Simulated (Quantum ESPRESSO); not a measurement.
# A series of single points on KCl

System: KCl (2 atoms in the cell).
Method: Kohn-Sham DFT of a periodic cell, LDA, GBRV 1.5 LDA, no spin polarisation (Quantum ESPRESSO 7.5).

The 7 runs differ only in the geometry, by an even scaling of the cell at fixed fractional positions. The structure derives from a Materials Project entry.

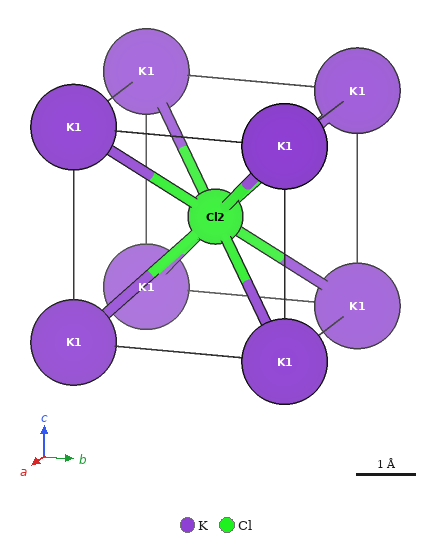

Figure 1. The structure of run 4 (ball-and-stick view of the cell of the calculation, seen slightly off an axis; atoms are numbered from 1 in the order of the input). An atom can appear more than once, as a periodic image.

**Input of run 4**
```
&CONTROL
  calculation = 'scf'
  prefix = 'pwscf'
  outdir = './tmp'
  pseudo_dir = './pseudo'
  tstress = .true.
  disk_io = 'nowf'
/
&SYSTEM
  ibrav = 0
  nat = 2
  ntyp = 2
  ecutwfc = 45
  ecutrho = 360
  nbnd = 14
  occupations = 'smearing'
  smearing = 'fd'
  degauss = 0.00367493
/
&ELECTRONS
  conv_thr = 4d-10
  electron_maxstep = 120
  mixing_beta = 0.5
/
ATOMIC_SPECIES
K     39.0983 k_lda_v1.4.uspp.F.UPF
Cl    35.4500 cl_lda_v1.4.uspp.F.UPF
CELL_PARAMETERS angstrom
   3.8391960000    0.0000000000    0.0000000000
   0.0000000000    3.8391960000    0.0000000000
   0.0000000000    0.0000000000    3.8391960000
ATOMIC_POSITIONS crystal
K      0.0000000000    0.0000000000    0.0000000000
Cl     0.5000000000    0.5000000000    0.5000000000
K_POINTS automatic
7 7 7 0 0 0
```

Command:
```bash
OMP_NUM_THREADS=1 mpirun -n 2 pw.x -nk 2 -in pw.in > pw.out
```

Run 5 differs from it as follows:
```diff
-   3.8391960000    0.0000000000    0.0000000000
-   0.0000000000    3.8391960000    0.0000000000
-   0.0000000000    0.0000000000    3.8391960000
+   3.8646218801    0.0000000000    0.0000000000
+   0.0000000000    3.8646218801    0.0000000000
+   0.0000000000    0.0000000000    3.8646218801
```

**Results, with one run withheld**

| run | volume per atom (Å³) | free energy per atom, from the lowest run given (meV) | pressure (GPa) | gap on the mesh (eV) |
| --- | --- | --- | --- | --- |
| 1 | 26.596 | 0.00 | −2.52 | 4.65 |
| 2 | 27.162 | 8.69 | −2.85 | 4.55 |
| 3 | 27.728 | 18.47 | −3.13 | 4.47 |
| 4 | 28.294 | 29.19 | −3.37 | 4.38 |
| 5 | 28.860 | ? | ? | ? |
| 6 | 29.426 | 53.06 | −3.76 | 4.23 |
| 7 | 29.991 | 65.92 | −3.91 | 4.16 |

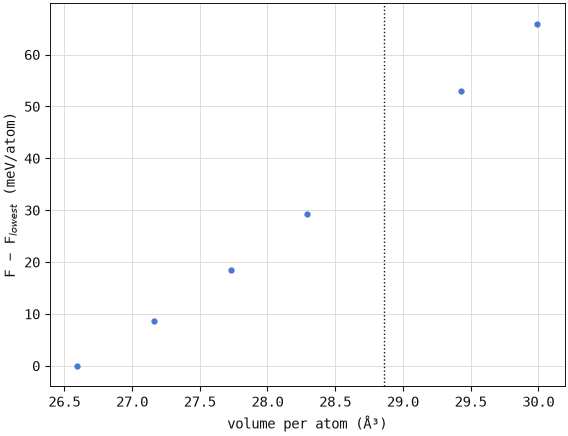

Figure 2. Free energy per atom of the runs given; the dotted line marks run 5.

What should run 5 give?

A cubic polynomial in V^(−2/3) (the Birch–Murnaghan form), fitted to the 6 runs given, misses them by at most 0.01 meV per atom. With x = V^(−2/3) − 0.10804 Å⁻², it reads F = 26.569 − 7577.9 x + 2.9187e+05 x² + 1.0672e+06 x³ (meV per atom). At run 5 it gives 40.77 meV per atom, and the run itself gives 40.78. The slope of the fit gives a pressure −dF/dV of −3.38 GPa there, and the run prints −3.58 GPa. The two needn't agree exactly: the fit is approximate, and the printed stress carries an error of its own. The fit has no minimum inside this range. The gap on the mesh goes, without turning, from 4.65 eV in run 1 to 4.16 eV in run 7; run 5 has 4.30 eV. These are gaps of this functional on this mesh, which can miss the band edges; they aren't the measured gap.

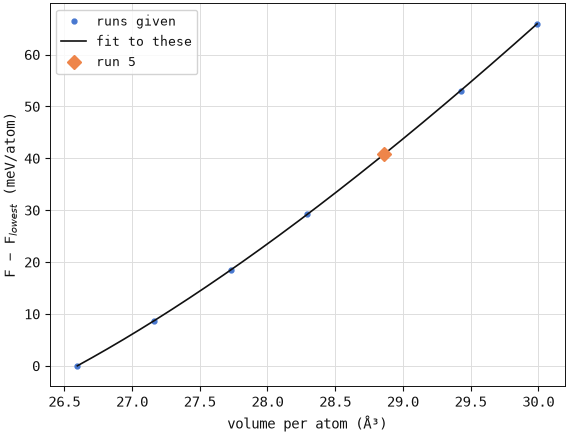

Figure 3. The fit and the withheld run.

**Some lines of the output (run 5)**
```
[...]
     number of k points=    20  Fermi-Dirac smearing, width (Ry)=  0.0037
     total energy              =     -90.51260773 Ry
     total energy              =     -90.52965419 Ry
     total energy              =     -90.53026830 Ry
     total energy              =     -90.53032797 Ry
     total energy              =     -90.53033771 Ry
     total energy              =     -90.53033962 Ry
     total energy              =     -90.53033969 Ry
     total energy              =     -90.53033971 Ry
     the Fermi energy is     3.1067 ev
!    total energy              =     -90.53033971 Ry
     The total energy is F=E-TS. E is the sum of the following terms:
     Computing stress (Cartesian axis) and pressure
          total   stress  (Ry/bohr**3)                   (kbar)     P=      -35.83
```

Notes on the run: negative rho.

Run times: 7 timed runs behind this (LDA single point; inputs of 2 atoms) took 10 to 12 s of wall time each (median 11 s), on 2 MPI ranks of Intel Xeon Platinum 8259CL (Skylake/Cascade Lake). The hosts were shared with other jobs, which can slow a run.
